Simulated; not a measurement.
```
Rh
1.0
     3.78046    0.00005    0.00000
     0.00005    3.78065   -0.00001
     0.00000   -0.00001    3.78055
Rh
4
Direct
  0.00000 0.00000 0.00000
  0.50000 0.50000 0.00000
  0.50000 0.00000 0.50000
  0.00000 0.50000 0.50000
```

Space group Fm-3m; computed without spin polarisation.

These are results of DFT PBEsol, scalar-relativistic, plane waves, PAW, not measurements.

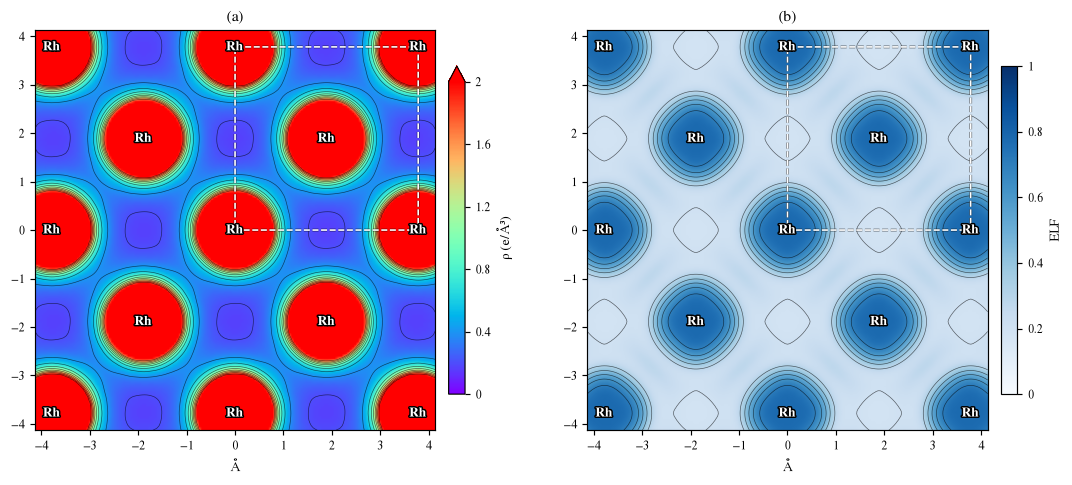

Rh. (a) valence charge density (pseudo); (b) electron localisation function on the (010) plane of the conventional cell.

Question: Interpret the plot.

Answer: The plane passes through Rh nuclei.
Rh–Rh (2.67 Å): ρ at the midpoint is about 0.37 e/Å³; the ELF is about 0.25 at the midpoint: no shared electron pair shows on this line.
Between the atoms the lowest density in this plane is 0.17 e/Å³.
The features right at Rh lie inside the PAW spheres, where the map follows smoothed inner orbitals and isn't to be read closely.

Question: Metal or insulator at this level of theory?

Answer: It has no gap at the Fermi level in this calculation.

Run time: the PBEsol cell relaxation behind this took 62 s of wall time on one thread of Intel Xeon 6975P-C (Granite Rapids), with a peak memory of 0.71 GiB. The command was `dft run input.yaml --threads 1 --pin off --max-ram 2560MiB --backend cpu --events-out ev --progress --plain --runs-dir out`. The host was shared, and the program was a development build.
